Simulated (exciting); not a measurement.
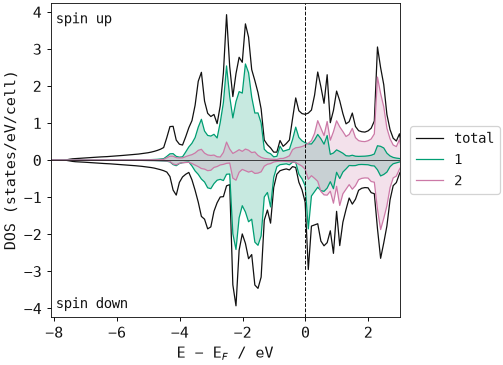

Density of states. Energies are counted from the Fermi level. The partial curves are projected inside the muffin-tin spheres; the rest of the total lies in parts that aren't drawn and between the spheres. Spin-down states are drawn negative.

Structure: CsCl-type TiCo, space group Pm-3m, 2 atoms in the cell; cubic a = 2.986 Å.

Method: LDA, all-electron LAPW+lo, shipped species files, valence relativity iora*, collinear spin, ferromagnetic start, no spin-orbit coupling, 9×9×9 k mesh, Fermi-Dirac smearing of 0.05 eV (exciting sodium).

> Assign each number in the legend. The candidates: Co d, Ti d.

1 is Co d; 2 is Ti d.

> Metal or insulator, and how many states lie at the Fermi level?

It is a metal. The density of states is about 2.9 per eV and cell at the Fermi level (mean within 0.1 eV) and changes fast nearby: within 0.3 eV it runs from 1.9 to 4.2 per eV and cell.

The run ends ferromagnetic, with 0.47 μB a cell. The magnetic state is the one that this start led to; another may lie lower. The cell comes from a database of computed structures, and whether it is the stable form of this composition wasn't checked.

Cost: the LDA band structure behind this (2 atoms in its input) took 4.1 min of wall time on one thread of Arm Neoverse V1. Launch command: `OMP_NUM_THREADS=1 exciting_smp`. The host was shared, so the time is rough.
